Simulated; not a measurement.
# NbN: response properties, part 3 of 4

Aim: for NbN, find the equilibrium cell, relax to small forces and stress, get the zone-centre modes and get the elastic tensor.

DFT LDA, scalar-relativistic, plane waves, PAW. Earlier steps stand in the parts before.

### Step 4. Tight relaxation for the response runs, with the smearing for a metal

Response functions are second derivatives at a minimum, so forces and stress are first brought close to zero on the mesh and occupations that the response runs use.

Contents of input.yaml:

```yaml
crystal:
  lattice:
    - [0.0, 2.1778875672, 2.1778875672]
    - [2.1778875672, 0.0, 2.1778875672]
    - [2.1778875672, 2.1778875672, 0.0]
  atoms:
    - { symbol: Nb, position: [0.5, 0.5, 0.5] }
    - { symbol: "N", position: [0.0, 0.0, 0.0] }
basis:
  ecutwfc: 420
kpoints:
  mp_grid: { grid: [16, 16, 16] }
hamiltonian:
  xc: lda
scf:
  occupations: { method: fermi_dirac, width: 0.15 }
output:
  forces: true
  stress: true
  eigenvalues: true
relax:
  adjacent_minimum: "off"
  f_tol: 0.001
  max_steps: 60
  cell: { stress_tol: 0.01 }
```

Launch:

```console
$ dft run input.yaml --threads 1 --pin off --max-ram 2560MiB --backend cpu --events-out ev --progress --plain --runs-dir out
```

The program printed, cut to the lines that bear on the results:

```text
Warning: RAYON_NUM_THREADS=1 ignored (pool sized by the plan → 1); use --threads N
[...]
Pseudopotentials: kind: paw
Pseudopotential: Nb, paw, valence charge 13, recommended cutoff 420 eV (normal), Nb.paw
Pseudopotential: N, paw, valence charge 5, recommended cutoff 420 eV (normal), N.paw
Functional definition: SPW92
[...]
Crystal: 2 atoms, lattice volume = 20.660 Å³
Basis set: ecut = 420 eV, 411 PW (Γ)
[...]
  F+E_penalty+E_count = -4818.94781044 eV   max|allowed force component| = 6.541e-30 eV/Å   (the final SCF, on the basis selected at the relaxed cell)
  cell:  # Å, volume = 20.6791 Å³
    - [-3.566760423026913e-34, 2.17854687555791, 2.17854687555791]
    - [2.17854687555791, 1.5286116098686765e-34, 2.17854687555791]
    - [2.17854687555791, 2.17854687555791, -4.276423536147513e-50]
  atoms:
    - { symbol: Nb, position: [0.5, 0.5, 0.5] }
    - { symbol: N, position: [9.355503802099392e-38, -9.355503802078446e-38, -9.355503802246006e-38] }
```

It took 15 s on 1 thread of Arm Neoverse V1, shared host; peak memory 0.34 GiB.

Step by step:

| step | E - E(step 1) (eV/cell) | largest force component (eV/Å) | pressure (GPa) | volume (Å³) |
| --- | --- | --- | --- | --- |
| 1 | 0.0000 | 0.0000 | 0.32 | 20.66 |
| 2 | 0.0001 | 0.0000 | -0.10 | 20.68 |
| 3 | 0.0000 | 0.0000 | 0.00 | 20.68 |
| 4 | 0.0000 | 0.0000 | 0.00 | 20.68 |

Step 1 is the start. Step 4 repeats the geometry before it on a plane-wave basis chosen anew for that cell, so its energy need not be comparable with the rows above.

Lengths and angles in the start's conventional setting:

|  | before | after | change |
| --- | --- | --- | --- |
| a (Å) | 4.356 | 4.357 | 0.0 % |
| b (Å) | 4.356 | 4.357 | 0.0 % |
| c (Å) | 4.356 | 4.357 | 0.0 % |
| volume (Å³/atom) | 10.33 | 10.34 | +0.1 % |
| shortest distance (Å) | 2.178 | 2.179 | 0.0 % |
| space group (0.01 Å) | Fm-3m | Fm-3m | same |

Forces and stress were held to the start's 48 operations: a distortion of lower symmetry was not tested.

### Step 5. Zone-centre modes

Contents of input.yaml:

```yaml
crystal:
  lattice:
    - [0.0, 2.1785468756, 2.1785468756]
    - [2.1785468756, 0.0, 2.1785468756]
    - [2.1785468756, 2.1785468756, 0.0]
  atoms:
    - { symbol: Nb, position: [0.5, 0.5, 0.5] }
    - { symbol: "N", position: [0.0, 0.0, 0.0] }
basis:
  ecutwfc: 420
kpoints:
  mp_grid: { grid: [16, 16, 16] }
hamiltonian:
  xc: lda
scf:
  occupations: { method: fermi_dirac, width: 0.15 }
output:
  eigenvalues: true
phonons:
  method: dfpt
  eigenvectors: true
```

Launch:

```console
$ dft run input.yaml --threads 1 --pin off --max-ram 2560MiB --backend cpu --events-out ev --progress --plain --runs-dir out
```

The program printed, cut to the lines that bear on the results:

```text
Warning: RAYON_NUM_THREADS=1 ignored (pool sized by the plan → 1); use --threads N
[...]
[... 4 set-up lines as earlier in the session ...]
[...]
Crystal: 2 atoms, lattice volume = 20.679 Å³
[...]
  k mesh reduced under 8 symmetry operations, with k and −k counted as one. Each operation leaves every solved perturbation unchanged. A smaller set is not used because it would not reduce the number of displacements times k-points to solve
  ASR residual: 1.796e-3 → 0.000e0 eV/Å²; symmetrization residual: 7.129e-7 eV/Å²
  ASR residual per site (eV/Å²): 1.80e-3 1.68e-4
  Γ frequencies (cm⁻¹): 0.00 0.00 0.00 421.07 421.07 421.07
  non-analytic LO–TO correction: not included (Born effective charges unavailable; polar crystals: no LO–TO splitting at Γ)
```

It took 36 s on 1 thread of Arm Neoverse V1, shared host; peak memory 0.57 GiB.

The optical modes at Γ, the three translations left out (i: imaginary):

```
cm⁻¹   meV  modes
 421  52.2      3
```

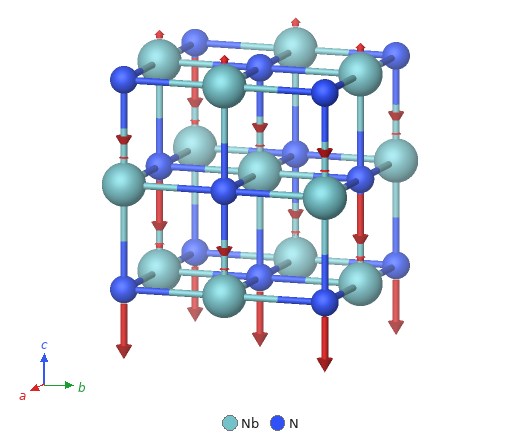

Displacements in the lowest optical mode (421 cm⁻¹), as red arrows in proportion to each atom's move. It is one member of a degenerate level, so its direction within the level is arbitrary.

(Part 3 of 4 ends here.)
